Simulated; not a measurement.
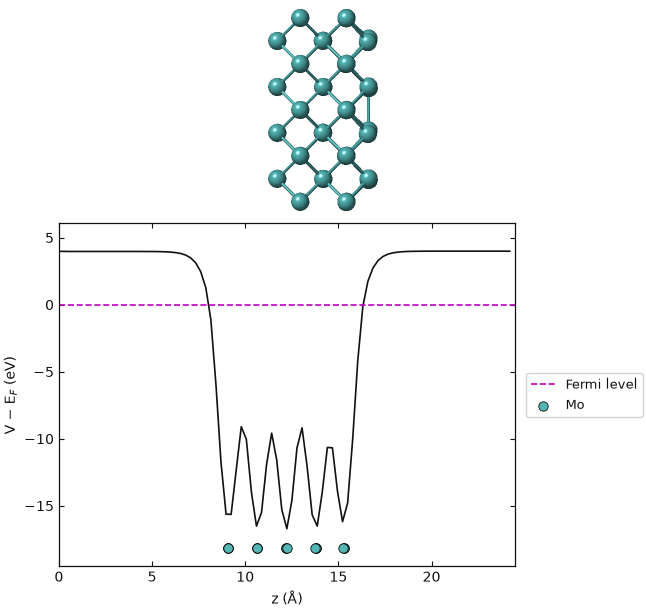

Plane-averaged electrostatic potential energy of an electron across the slab; circles at the bottom mark the heights of the atoms. The structure is drawn too. System: a (100) slab cut from Mo (Im-3m), 20 atoms in the cell, the slab at its places in the relaxed adsorbed structure. Computed with an electronic-structure code: DFT PBE+D3(BJ), scalar-relativistic, plane waves, PAW, no spin polarisation, 3×3×1 k mesh, Gaussian smearing of 0.1 eV.

The work function is 3.99 eV on the top face and 3.97 eV on the bottom face. The two vacuum levels nearly agree, so the slab has next to no dipole along its normal. The outermost atoms are 6.2 Å apart, which leaves 18.2 Å of vacuum in a cell 24.5 Å high.

The atoms aren't at rest in this cell (largest force 1.2 eV/Å), so the relaxed material can differ.

Timing: the PBE+D3(BJ) single point behind this (20 atoms in its input) needed 13 s on 4 threads of Intel Xeon 6975P-C (Granite Rapids), with a peak memory of 3 GiB. The host was shared with other jobs. The program was a development build.
